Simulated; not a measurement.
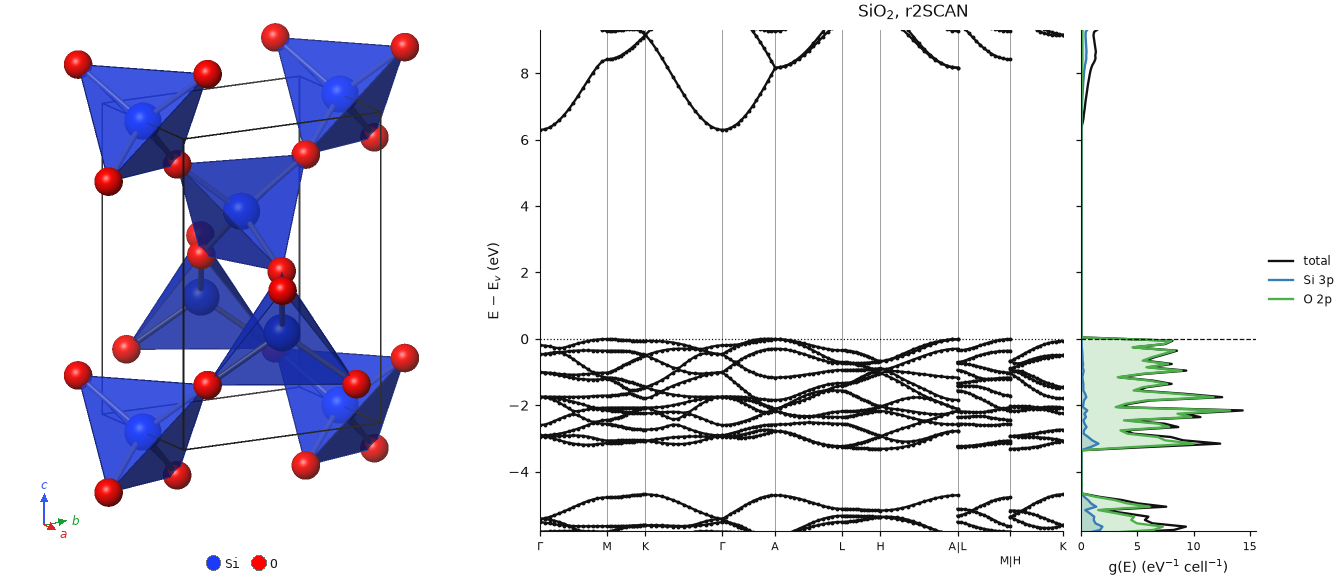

Band structure and density of states, beside the structure. Energies are counted from the top of the valence band. The partial curves are projected on Löwdin-orthogonalised atomic shells.

System: SiO2, space group P6_422, 9 atoms in the cell.

Computed with an electronic-structure code: DFT r2SCAN, scalar-relativistic, plane waves, PAW, no spin polarisation, 6×6×4 k mesh, Gaussian smearing of 0.02 eV.

Question: Metal, semiconductor or insulator, and what is the gap?

Answer: An insulator. The gap along this path is 6.29 eV and indirect, from the valence-band top between Γ and A to the conduction-band bottom at Γ; the smallest direct gap is 6.49 eV, at Γ.

Question: How wide is the upper valence band?

Answer: The upper group of valence states starts about 3.3 eV under the valence-band top, with a gap beneath it; it holds about 24 electrons a cell.

Question: Which states form the top of the valence band?

Answer: By projected weight, the top eV of the valence band is O 2p almost alone.

Run time: the r2SCAN single point behind this (9 atoms in its input) took 1.8 min on 2 threads of Intel Xeon Platinum 8259CL (Skylake/Cascade Lake), with a peak memory of 0.96 GiB. The host was shared, so the time is rough. The program was a development build.
